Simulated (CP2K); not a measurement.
## A series of single points on HfN

System: HfN (Fm-3m, 2 atoms in the cell).
Method: Kohn-Sham DFT of a periodic cell, PBEsol, GTH-PBE with UZH-TZVP basis, no spin polarisation (CP2K 2026.2).

The 6 runs differ only in the geometry, by an even scaling of the cell at fixed fractional positions. The structure derives from an entry of the Crystallography Open Database.

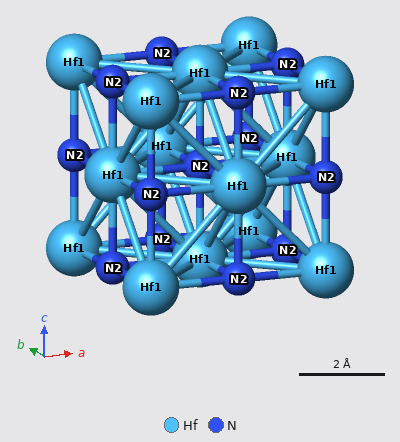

Figure 1. The structure of run 4 (ball-and-stick view of the cell 4 times as large as that of the calculation, set on its symmetry axes, seen slightly off an axis; atoms are numbered from 1 in the order of the input). An atom can appear more than once, as a periodic image.

### Input of run 4
```
&GLOBAL
  PROJECT hfn_eos
  RUN_TYPE ENERGY_FORCE
  PRINT_LEVEL LOW
&END GLOBAL
&FORCE_EVAL
  METHOD QS
  STRESS_TENSOR ANALYTICAL
  &DFT
    BASIS_SET_FILE_NAME BASIS_MOLOPT_UZH
    POTENTIAL_FILE_NAME POTENTIAL_UZH
    WFN_RESTART_FILE_NAME previous-RESTART.kp
    &MGRID
      CUTOFF 450
      REL_CUTOFF 60
      NGRIDS 4
    &END MGRID
    &QS
      METHOD GPW
      EPS_DEFAULT 1.0E-10
    &END QS
    &KPOINTS
      SCHEME MONKHORST-PACK 10 10 10
      GAMMA_CENTERED T
      SYMMETRY T
      SYMMETRY_BACKEND SPGLIB
    &END KPOINTS
    &SCF
      SCF_GUESS RESTART
      EPS_SCF 1.0E-6
      MAX_SCF 100
      ADDED_MOS 13
      CHOLESKY OFF
      EPS_EIGVAL 1.0E-7
      &DIAGONALIZATION ON
        ALGORITHM STANDARD
      &END DIAGONALIZATION
      &MIXING ON
        METHOD BROYDEN_MIXING
        ALPHA 0.4
        BETA 1.5
        NBUFFER 8
      &END MIXING
      &SMEAR ON
        METHOD FERMI_DIRAC
        ELECTRONIC_TEMPERATURE [K] 580.226
      &END SMEAR
    &END SCF
    &XC
      &XC_FUNCTIONAL
        &GGA_X_PBE_SOL
        &END GGA_X_PBE_SOL
        &GGA_C_PBE_SOL
        &END GGA_C_PBE_SOL
      &END XC_FUNCTIONAL
    &END XC
    &PRINT
      &KPOINTS ON
      &END KPOINTS
      &MULLIKEN ON
      &END MULLIKEN
      &MO ON
        ENERGIES T
        OCCUPATION_NUMBERS T
        &EACH
          QS_SCF 0
        &END EACH
        ADD_LAST NUMERIC
      &END MO
    &END PRINT
  &END DFT
  &SUBSYS
    &CELL
      A 3.2115953250 0.0000000000 0.0000000000
      B 1.6057976626 2.7813231382 0.0000000000
      C 1.6057976626 0.9271077127 2.6222566022
      PERIODIC XYZ
    &END CELL
    &COORD
      Hf  0.0000000000 0.0000000000 0.0000000000
      N   3.2115953251 1.8542154255 1.3111283011
    &END COORD
    &KIND Hf
      BASIS_SET TZVP-MOLOPT-PBE-GTH-q12
      POTENTIAL GTH-PBE-q12
    &END KIND
    &KIND N
      BASIS_SET TZVP-MOLOPT-PBE-GTH-q5
      POTENTIAL GTH-PBE-q5
    &END KIND
    &PRINT
      &ATOMIC_COORDINATES ON
      &END ATOMIC_COORDINATES
      &CELL ON
      &END CELL
    &END PRINT
  &END SUBSYS
  &PRINT
    &FORCES ON
    &END FORCES
    &STRESS_TENSOR ON
    &END STRESS_TENSOR
  &END PRINT
&END FORCE_EVAL
```

Command:
```bash
OMP_NUM_THREADS=1 cp2k.psmp -i hfn_eos.inp -o hfn_eos.out
```

Lattice vectors (Å) and fractional positions of run 4:
```
   3.211595    0.000000    0.000000
   1.605798    2.781323    0.000000
   1.605798    0.927108    2.622257
Hf  0.000000  0.000000  0.000000
N   0.500000  0.500000  0.500000
```

Run 3 differs from it as follows:
```diff
-      A 3.2115953250 0.0000000000 0.0000000000
-      B 1.6057976626 2.7813231382 0.0000000000
-      C 1.6057976626 0.9271077127 2.6222566022
+      A 3.1690526294 0.0000000000 0.0000000000
+      B 1.5845263147 2.7444800830 0.0000000000
+      C 1.5845263147 0.9148266943 2.5875206367
-      N   3.2115953251 1.8542154255 1.3111283011
+      N   3.1690526294 1.8296533886 1.2937603183
```

### Results, with one run withheld

| run | volume per atom (Å³) | free energy per atom, from the lowest run given (meV) | pressure (GPa) |
| --- | --- | --- | --- |
| 1 | 10.793 | 15.74 | 14.73 |
| 2 | 11.023 | 0.00 | 7.69 |
| 3 | 11.252 | ? | ? |
| 4 | 11.712 | 5.56 | −9.37 |
| 5 | 11.941 | 22.32 | −13.94 |
| 6 | 12.171 | 45.27 | −18.05 |

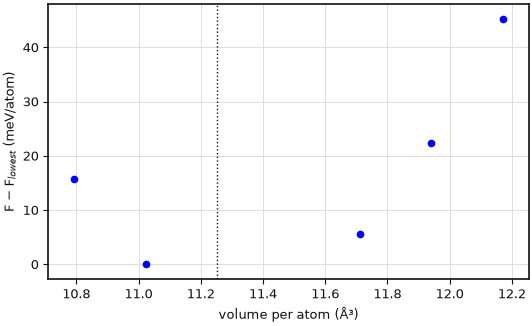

Figure 2. Free energy per atom of the runs given; the dotted line marks run 3.

Estimate the energy of run 3 from the others.

A cubic polynomial in V^(−2/3) (the Birch–Murnaghan form), fitted to the 5 runs given, misses them by at most 0.05 meV per atom. With x = V^(−2/3) − 0.19619 Å⁻², it reads F = −3.4903 − 2659.1 x + 5.7252e+05 x² − 2021.4 x³ (meV per atom). At run 3 it gives −6.35 meV per atom, and the run itself gives −6.43. The slope of the fit gives a pressure −dF/dV of 1.38 GPa there, and the run prints 1.39 GPa. The fit has its minimum at 11.306 Å³ per atom, where V d²F/dV² gives 284 GPa: the bulk modulus at this level, since symmetry fixes the shape and the positions.

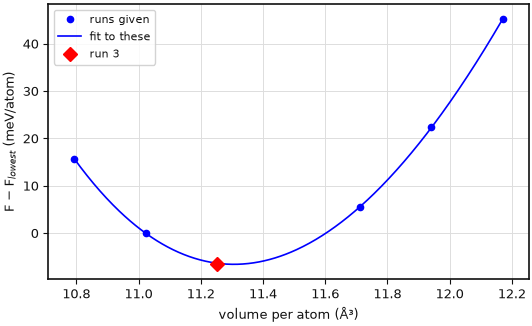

Figure 3. The fit and the withheld run.

### Some lines of the output (run 3)
```
[...]
 CELL| Volume [angstrom^3]:                                            22.504707
 CELL_REF| Volume [angstrom^3]:                                        22.504707
                        Smear method:                                FERMI_DIRAC
  Step     Update method      Time    Convergence         Total energy    Change
  Fermi energy:                                                 0.53255250383665
  Total energy:                                               -59.28091925452244
  Total energy (extrapolated to T->0):                        -59.28080182985161
 MO| E(Fermi):            0.532553 a.u.         14.491491 eV
 MO| Band gap:            0.252263 a.u.          6.864436 eV
 MO| Band gap:            0.285572 a.u.          7.770809 eV
 MO| Band gap:            0.280628 a.u.          7.636286 eV
 MO| Band gap:            0.244695 a.u.          6.658494 eV
```

Notes: Spin–orbit coupling is left out, which matters for Hf. The cell holds an odd number of electrons but the run has no spin polarisation.

Time and hardware: 6 timed runs behind this (PBEsol single point; inputs of 2 atoms) needed 68 s to 1.7 min of wall time each (median 95 s), on one thread of Arm Neoverse V2. The hosts were shared, so the times are rough.
